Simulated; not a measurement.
**LaVO₄: density, localisation and related maps**

```cif
data_structure
_symmetry_space_group_name_H-M 'P 1'
_symmetry_Int_Tables_number 1
_cell_length_a 6.6612
_cell_length_b 7.2453
_cell_length_c 8.3237
_cell_angle_alpha 90.000
_cell_angle_beta 125.540
_cell_angle_gamma 90.000
_cell_volume 326.88
loop_
_atom_site_label
_atom_site_type_symbol
_atom_site_fract_x
_atom_site_fract_y
_atom_site_fract_z
_atom_site_occupancy
La1 La 0.82484 0.15639 0.72184 1
La2 La 0.17516 0.65639 0.77816 1
La3 La 0.17516 0.84361 0.27816 1
La4 La 0.82484 0.34361 0.22184 1
V1 V 0.31368 0.16526 0.69894 1
V2 V 0.68632 0.66526 0.80106 1
V3 V 0.68632 0.83474 0.30106 1
V4 V 0.31368 0.33474 0.19894 1
O1 O 0.81955 0.49762 0.74495 1
O2 O 0.18045 0.99762 0.75505 1
O3 O 0.18045 0.50238 0.25505 1
O4 O 0.81955 0.00238 0.24495 1
O5 O 0.61124 0.27865 0.38216 1
O6 O 0.38876 0.77865 0.11784 1
O7 O 0.38876 0.72135 0.61784 1
O8 O 0.61124 0.22135 0.88216 1
O9 O 0.65617 0.89460 0.48281 1
O10 O 0.34383 0.39460 0.01719 1
O11 O 0.34383 0.10540 0.51719 1
O12 O 0.65617 0.60540 0.98281 1
O13 O 0.89084 0.84474 0.88650 1
O14 O 0.10916 0.34474 0.61350 1
O15 O 0.10916 0.15526 0.11350 1
O16 O 0.89084 0.65526 0.38650 1
```

Space group P2₁/c; computed pressure about 2 GPa in this cell; computed without spin polarisation.

Method: DFT r2SCAN, scalar-relativistic, plane waves, PAW.

Core electrons are frozen (PAW), and the valence fields are smoothed inside the atomic spheres.

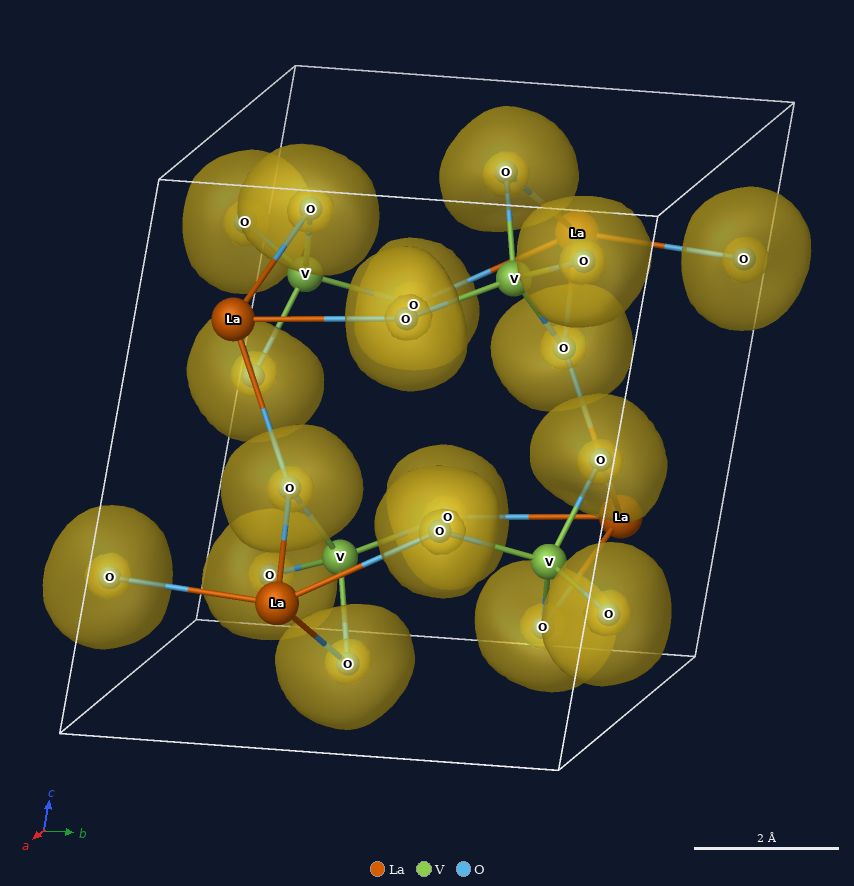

Figure 1. Isosurface of the electron localisation function at 0.65 (yellow), seen slightly off an axis. Core shells and regions of very low density are left out. Sticks mark near contacts.

Describe the localisation domains.

Answer. The surface consists of 16 regions wrapped around O (the valence shell of each), counted in one cell of 24 atoms. Regions shared between cells count once. Along the contacts the grid gives the following. V–O (1.69 Å): the ELF peaks at about 0.75 in the valence shell of O, 0.5 Å from its nucleus, and is about 0.30 at the midpoint. La–O (2.48 Å): the ELF is about 0.20 at the midpoint; an ionic contact with no shared pair.

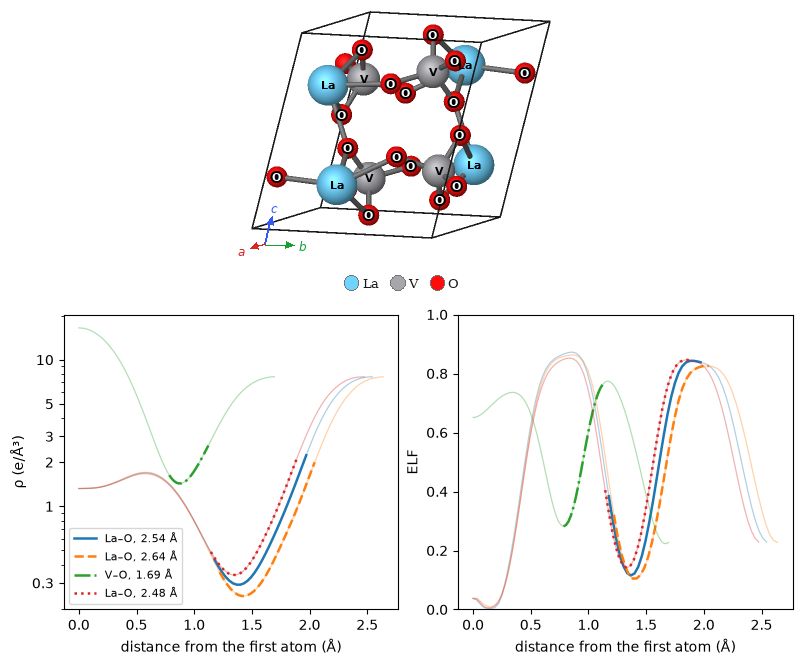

Figure 2. Valence electron density and electron localisation function along straight lines between neighbouring atoms. Thin, pale parts lie inside the atomic spheres. The structure is drawn too.

What can be read from the curves?

Answer. La–O (2.54 Å): ρ is about 0.33 e/Å³ halfway, with its minimum of 0.29 e/Å³ about 1.4 Å from La; the ELF is about 0.20 at the midpoint; an ionic contact with no shared pair.
La–O (2.64 Å): ρ at the midpoint is about 0.27 e/Å³; the ELF is about 0.15 at the midpoint (a largely ionic contact).
V–O (1.69 Å): ρ at the midpoint is about 1.4 e/Å³; the ELF peaks at about 0.75 in the valence shell of O, 0.5 Å from its nucleus, and is about 0.30 at the midpoint.
La–O (2.48 Å): the density is about 0.38 e/Å³ at the midpoint, with its minimum of 0.34 e/Å³ about 1.4 Å from La; the ELF is about 0.20 at the midpoint: an ionic contact with no shared pair.

Metal or insulator at this level of theory?

Answer. It is gapped, with a Kohn–Sham gap of 3.9 eV on the k-point mesh (the band edges may lie off the mesh, which would make the gap smaller).

The r2SCAN single point behind this (24 atoms in its input) needed 57 s (wall time) on 8 threads of Intel Xeon 6975P-C (Granite Rapids), with a peak memory of 5.6 GiB. The command was `dft run input.yaml --threads 8 --pin off --max-ram 22528MiB --backend cpu --events-out ev --progress --plain --runs-dir out`. The host was shared, and the program was a development build.
